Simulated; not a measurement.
# C: 6 runs along one coordinate

System: C (Cmcm, 4 atoms in the cell).
Method: DFT PBEsol, scalar-relativistic, plane waves, PAW, PAW set soft_1, no spin polarisation.

The 6 runs differ only in the geometry, by a shift of atoms along one path in a fixed cell. The shift s is measured from run 4: C3 moves along the Cartesian direction (0.00, 1.00, 0.00), and C1, C2 and C4 with it in fixed proportion. The structure derives from an entry of the Crystallography Open Database.

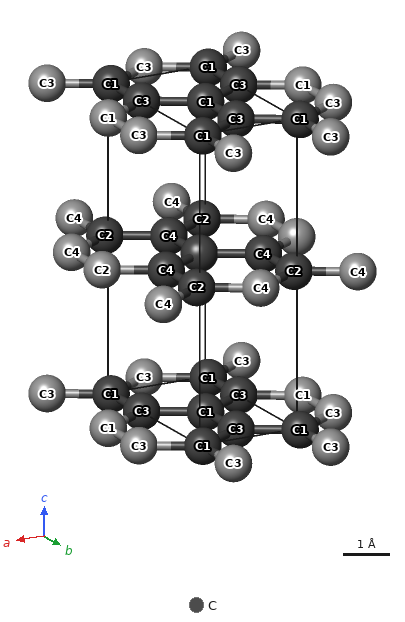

Figure 1. The structure of run 4 (ball-and-stick view of the cell 2 times as large as that of the calculation, set on its symmetry axes, seen at an oblique angle; neighbours outside the cell are drawn fainter; atoms are numbered from 1 in the order of the input).

**Input of run 4**
```yaml
crystal:
  lattice:
    - [2.4587330167, 0.0, 0.0]
    - [-1.2293665084, 2.1293252536, 0.0]
    - [0.0, 0.0, 7.2458067263]
  atoms:
    - { symbol: C, position: [0.0333407926, 0.0666815852, 0.0025] }
    - { symbol: C, position: [-0.0333407926, -0.0666815852, 0.5025] }
    - { symbol: C, position: [0.3666772294, 0.7333544588, 0.0025] }
    - { symbol: C, position: [0.6333227706, 0.2666455412, 0.5025] }
basis:
  ecutwfc: 520.0
kpoints:
  mp_grid: { grid: [18, 18, 6] }
hamiltonian:
  xc: pbesol
  pseudopotentials: { kind: paw, paw: { folder: soft_1 } }
scf:
  occupations: { method: gaussian, width: 0.15 }
output:
  forces: true
  stress: true
  eigenvalues: true
```

Command:
```bash
dft run input.yaml --threads 2 --pin off --max-ram 4096MiB --backend cpu --events-out ev --progress --plain --runs-dir out
```

Lattice vectors (Å) and fractional positions of run 4:
```
   2.458733    0.000000    0.000000
  -1.229367    2.129325    0.000000
   0.000000    0.000000    7.245807
C   0.033341  0.066682  0.002500
C  -0.033341 -0.066682  0.502500
C   0.366677  0.733354  0.002500
C   0.633323  0.266646  0.502500
```

Run 5 differs from it as follows:
```diff
-    - { symbol: C, position: [0.0333407926, 0.0666815852, 0.0025] }
-    - { symbol: C, position: [-0.0333407926, -0.0666815852, 0.5025] }
-    - { symbol: C, position: [0.3666772294, 0.7333544588, 0.0025] }
-    - { symbol: C, position: [0.6333227706, 0.2666455412, 0.5025] }
+    - { symbol: C, position: [0.0666815852, 0.1333631704, 0.0025] }
+    - { symbol: C, position: [-0.0666815852, -0.1333631704, 0.5025] }
+    - { symbol: C, position: [0.4000211255, 0.800042251, 0.0025] }
+    - { symbol: C, position: [0.5999788745, 0.199957749, 0.5025] }
```

**Results, with one run withheld**

```csv
run,shift s of C3 (Å),"free energy per atom, from the lowest run given (meV)",pressure (GPa),gap on the mesh (eV),force along the path (eV/Å)
1,−0.5680,2.71,0.13,0.00,0.046
2,−0.4260,1.15,0.06,0.01,0.039
3,−0.2840,0.11,0.02,0.01,0.019
4,0.0000,0.00,0.01,0.01,−0.009
5,0.1420,?,?,?,?
6,0.2840,0.29,0.03,0.00,0.005
```

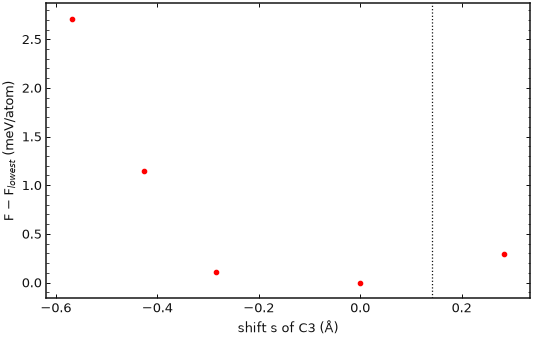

Figure 2. Free energy per atom of the runs given; the dotted line marks run 5.

Estimate the energy of run 5 from the others.

A cubic polynomial in the coordinate, fitted to the 5 runs given, misses them by at most 0.09 meV per atom. With x = s + 0.1988, it reads F = −0.036833 − 1.6464 x + 11.101 x² − 12.978 x³ (meV per atom). At run 5 it gives 0.18 meV per atom, and the run itself gives 0.29. The slope of the fit gives a force −dF/ds of −0.006 eV/Å along the path (summed over the atoms that move), and the printed forces give −0.005 eV/Å. The fit has its minimum at s = −0.1112 Å.

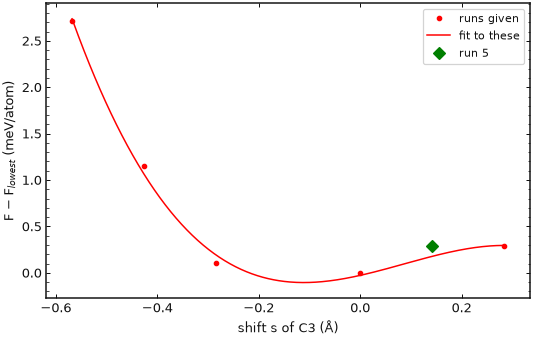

Figure 3. The fit and the withheld run.

**Output, shortened to warnings, some set-up lines, iterations and results (run 5)**
```
Warning: [file] the record states the generating functional pbe (its physics header spells it `PBE`), which answers neither for hamiltonian.xc's functional nor for the pbesol family's — results may be inconsistent (PPs are generated against a specific XC)
Basis set: ecut = 520 eV, 1041 PW (Γ), exchange–correlation on 40×40×108 points (8 copies of the dense FFT grid, shifted against one another)
Symmetry: 8 space group operations
k-points: 364 of 1944
Initial density: superposition of atomic densities (chi_scale 0.1, normalization cell)
[...]
SCF iter   1: F=—  HF=-988.958976 eV  |F-HF|=—  |Δ(HF+E_count)|=         —  Δρ=1.23e-1  dr2=5.02e0  ethr=3.10e-3  ⟨swp⟩=5.3  Hψ=24950  notcnv=0
SCF iter   2: F=—  HF=-987.722215 eV  |F-HF|=—  |Δ(HF+E_count)|=    1.24e0  Δρ=7.20e-2  dr2=2.10e0  ethr=3.10e-3  ⟨swp⟩=2.9  Hψ=11590  notcnv=0
SCF iter   3: F=—  HF=-986.766689 eV  |F-HF|=—  |Δ(HF+E_count)|=   9.56e-1  Δρ=7.31e-3  dr2=1.03e-2  ethr=3.10e-3  ⟨swp⟩=3.5  Hψ=13138  notcnv=0
SCF iter   4: F=—  HF=-986.774871 eV  |F-HF|=—  |Δ(HF+E_count)|=   8.18e-3  Δρ=7.73e-4  dr2=2.01e-4  ethr=6.43e-5  ⟨swp⟩=2.0  Hψ=8955  notcnv=0
SCF iter   5: F=—  HF=-986.775108 eV  |F-HF|=—  |Δ(HF+E_count)|=   2.37e-4  Δρ=8.95e-5  dr2=2.62e-6  ethr=1.26e-6  ⟨swp⟩=2.3  Hψ=6703  notcnv=0
SCF iter   6: F=—  HF=-986.775131 eV  |F-HF|=—  |Δ(HF+E_count)|=   2.35e-5  Δρ=1.95e-5  dr2=1.21e-7  ethr=6.25e-10  ⟨swp⟩=8.8  Hψ=29467  notcnv=0
SCF iter   7: F=-986.775131 eV  HF=-986.775131 eV  |F-HF|=2.63e-9  |Δ(HF+E_count)|=   2.08e-8  Δρ=4.02e-6  dr2=4.91e-9  ethr=6.25e-10  ⟨swp⟩=4.1  Hψ=14457  notcnv=0
SCF 1 converged in 7 iterations: F = -986.775131 eV  dr2 = 4.91e-9
SCF converged after 7 iterations
Free energy (F): -986.775131 eV
Harris-Foulkes:  -986.775131 eV  (|F-HF|=2.63e-9)
Internal energy: -986.774186 eV  (E = F + TS)
E sigma→0 (E₀):  -986.774658 eV
Entropy (-TS):   -0.000946 eV (-0.236 meV/atom)
Fermi energy:    6.155773 eV
--- Per-component energies (eV) ---
  E_band       = -47.847115
  E_kinetic    = 353.715579
  E_local      = -672.060893  (includes V_loc(G=0)·N_el)
  E_nonlocal   = 94.319293
  E_hartree    = 219.152510
  E_xc         = -186.228696
  E_vxc        = -230.213344  (∫ρ·V_xc dr)
  E_paw        = -384.915076  (= ΣΔE_a)
  E_vpaw       = -31.914392  (= ΣTr[D̂ρ^β])
  E_aug_tail   = -0.000001  (compensation charges beyond the density's cutoff)
  E_ewald      = -410.841303
  E_core_change = 0.084402  (= ΣΔE_core)
  E_smearing   = -0.000946  (= −TS)
  E_closure    = -0.000000  (closes the sum)
  Σ components = -986.775131   (vs F -986.775131, Δ=0.00e0)
--- Forces (eV/Å), atoms counted from 1 ---
  atom   1  C      0.00000000    -0.00227294     0.00000000
  atom   2  C     -0.00000000     0.00227294     0.00000000
  atom   3  C      0.00000000    -0.00038692     0.00000000
  atom   4  C     -0.00000000     0.00038692     0.00000000
  max |Σ_I F_I| component: 0.00e0 eV/Å
--- Stress (GPa, compression-positive) ---
        0.067770       0.000000       0.000000
        0.000000      -0.122590       0.000000
        0.000000       0.000000       0.133670
  P = ⅓ Tr σ = 0.0263 GPa (0.263 kbar)
```

Warnings of the run: the PAW datasets were made with another functional.

Cost: 6 timed runs behind this (PBEsol single point; inputs of 4 atoms) took 12 to 13 s of wall time each (median 12 s), on 2 threads of Arm Neoverse N1. The hosts were shared, so the times are rough. The program was a development build.
